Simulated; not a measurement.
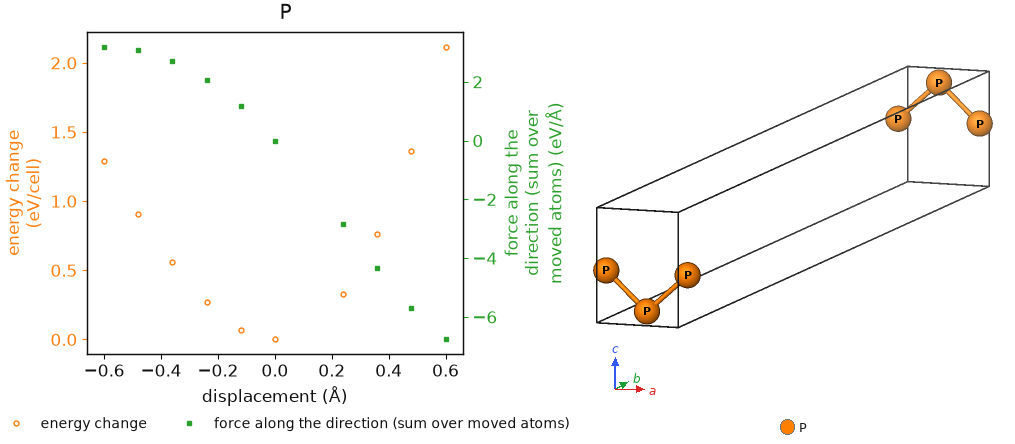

The figure shows the energy change and force along the direction (sum over moved atoms) against displacement for P, space group Pmna (No. 53). The cell is drawn beside the plot.

Starting cell:
```yaml
crystal:
  lattice:
    - [3.28437, 0.00000, 0.00000]
    - [0.00000, 34.87475, 0.00000]
    - [0.00000, 0.00000, 4.43691]
  atoms:
    - { symbol: P, position: [0.00000, 0.96969, 0.58262] }
    - { symbol: P, position: [0.00000, 0.03031, 0.41738] }
    - { symbol: P, position: [0.50000, 0.03031, 0.08262] }
    - { symbol: P, position: [0.50000, 0.96969, 0.91738] }
```

How it was computed, with an electronic-structure code: one atom of a crystal moved along a line, all else fixed, by plane-wave density functional theory with PAW datasets, free energies less that of the undisturbed cell; scalar-relativistic. Level: PBEsol, no spin polarisation.

- wave cutoff: 420 eV
- k mesh: 8×1×6
- occupations: Gaussian
- smearing width: 0.05 eV
- k shift: (0, 0, 0) (mesh steps)
- start: relaxed
- moved atom: 1
- direction: (0.7071, 0.7071, 0) (Cartesian unit vector)

Q: Does the undistorted structure sit at the bottom of the curve?

A: Yes: the energy rises on both sides of the starting structure, which is therefore a minimum along this path.

Q: What does the force along the direction (sum over moved atoms) do across the range?

A: It falls from 3.20 eV/Å at displacement −0.60 Å to −6.77 eV/Å at 0.60 Å, and changes sign near 0.00 Å.

The computed values:

| displacement (Å) | energy change (eV/cell) | force along the direction (sum over moved atoms) (eV/Å) |
| --- | --- | --- |
| −0.60 | 1.29 | 3.20 |
| −0.48 | 0.91 | 3.08 |
| −0.36 | 0.56 | 2.70 |
| −0.24 | 0.27 | 2.07 |
| −0.12 | 0.07 | 1.16 |
| 0.00 | 0.00 | 0.00 |
| 0.24 | 0.33 | −2.83 |
| 0.36 | 0.76 | −4.33 |
| 0.48 | 1.36 | −5.71 |
| 0.60 | 2.12 | −6.77 |

Timing: 10 of the runs behind this (PBEsol single point; inputs of 4 atoms) took 4.8 to 18 s of wall time each (median 13 s), on 1 to 2 threads of AMD EPYC 7R43 (Zen 3) or Intel Xeon Platinum 8488C (Sapphire Rapids). Launch command of the longest: `dft run input.yaml --threads 1 --pin off --max-ram 2560MiB --backend cpu --events-out ev --progress --plain --runs-dir out`. The hosts were shared, and the program was a development build.
